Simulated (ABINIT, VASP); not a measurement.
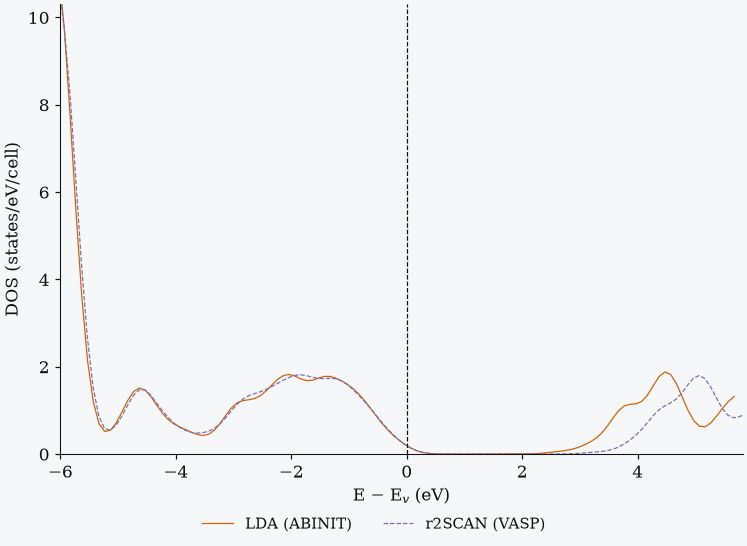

Total densities of states of zincblende ZnS, space group F-43m (No. 216), 2 atoms in the primitive cell (cubic a = 5.404 Å), by two methods on the same cell. The DOS curves are built from the levels of the k mesh with Gaussians 0.55 eV wide, which also blur the band edges; ripples of that width can come from the mesh. Each is counted from its own valence-band top.

Q: What changes from one method to the other?

A: LDA (ABINIT) gives a gap of 1.86 eV and r2SCAN (VASP) gives a gap of 2.67 eV.

Settings. LDA (ABINIT): PseudoDojo NC SR LDA v0.4.1 standard, no spin polarisation, no spin-orbit coupling, 9×9×9 k mesh, 980 eV cutoff, Fermi-Dirac smearing of 0.05 eV (ABINIT 10.8.3 (patched build)). r2SCAN (VASP): VASP PAW PBE potentials, release 64 (Zn, S), no spin polarisation, no spin-orbit coupling, 10×10×10 k mesh, 520 eV cutoff, Gaussian smearing of 0.02 eV (VASP).

Gaps are the smallest over all k points computed. The two runs differ in program as well. LDA, GGA and most meta-GGA functionals understate gaps. r2SCAN (VASP): the PAW data sets were made with another functional.

Wall times: ABINIT, 1.9 min on one thread. They ran on Intel Xeon 6975P-C (Granite Rapids). Each time covers all that its run computed. The hosts were shared with other jobs, which can slow a run.
